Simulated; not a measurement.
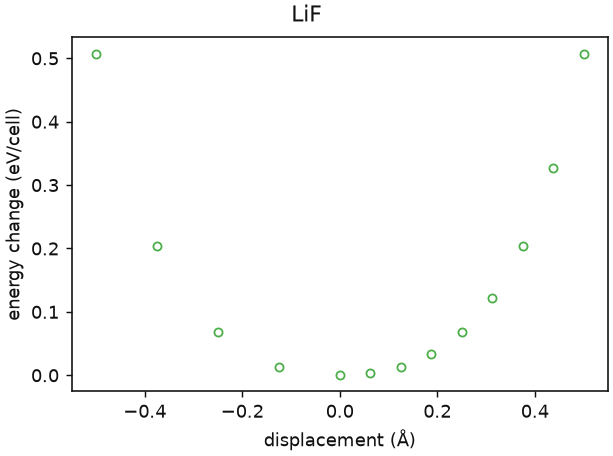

The plot gives the computed energy change against displacement for LiF, space group Fm-3m (No. 225).

The given structure:
```
CELL_PARAMETERS angstrom
0.00000 2.01400 2.01400
2.01400 0.00000 2.01400
2.01400 2.01400 0.00000
ATOMIC_POSITIONS crystal
Li 0.00000 0.00000 0.00000
F 0.50000 0.50000 0.50000
```

Method: all atoms of one element of a crystal moved along a line, all else fixed, by plane-wave density functional theory with PAW datasets, free energies less that of the undisturbed cell, pressure positive in compression; scalar-relativistic. Level: r2SCAN, no spin polarisation.

| setting | value |
| --- | --- |
| wave cutoff | 500 eV |
| k mesh | 10×10×10 |
| occupations | Gaussian |
| smearing width | 0.05 eV |
| k shift | (0, 0, 0) (mesh steps) |
| start | as given |
| moved element | F |
| direction | (0, 0, −1) (Cartesian unit vector) |

The points at displacement −0.375, −0.125, 0.25 and 0.5 follow from computed ones by symmetry.

From this curve and the settings, what does the calculation give for the force along the direction (sum over moved atoms), pressure and gap on the k mesh at the same points?

The force along the direction (sum over moved atoms) falls from 3.45 eV/Å at displacement −0.5000 Å to −3.45 eV/Å at 0.5000 Å, and changes sign near 0.00 Å. The pressure goes from 13.7 GPa at displacement −0.5000 Å to 13.7 GPa at 0.5000 Å, not monotonically, with a low of −2.1 GPa at 0.0000 Å, and changes sign near −0.20 Å and 0.21 Å. The gap on the k mesh stays open and runs from 9.675 eV at displacement −0.5000 Å to 9.675 eV at 0.5000 Å, with its largest value, 10.059 eV, at 0.0000 Å.

| displacement (Å) | force along the direction (sum over moved atoms) (eV/Å) | pressure (GPa) | gap on the k mesh (eV) |
| --- | --- | --- | --- |
| −0.5000 | 3.45 | 13.7 | 9.675 |
| −0.3750 | 1.61 | 5.4 | 9.833 |
| −0.2500 | 0.68 | 0.8 | 9.958 |
| −0.1250 | 0.24 | −1.4 | 10.034 |
| 0.0000 | 0.00 | −2.1 | 10.059 |
| 0.0625 | −0.11 | −1.9 | 10.053 |
| 0.1250 | −0.24 | −1.4 | 10.034 |
| 0.1875 | −0.42 | −0.5 | 10.002 |
| 0.2500 | −0.68 | 0.8 | 9.958 |
| 0.3125 | −1.06 | 2.7 | 9.901 |
| 0.3750 | −1.61 | 5.4 | 9.833 |
| 0.4375 | −2.38 | 8.9 | 9.757 |
| 0.5000 | −3.45 | 13.7 | 9.675 |

Caveats: reference crystal is not relaxed.

Time and hardware: 9 of the runs behind this (r2SCAN single point; inputs of 2 atoms) took 1.4 to 4.8 s of wall time each (median 3.4 s), on one thread of Arm Neoverse V2. Launch command: `dft run input.yaml --threads 1 --pin off --max-ram 2560MiB --backend cpu --events-out ev --progress --plain --runs-dir out`. The hosts were shared with other jobs. The program was a development build.
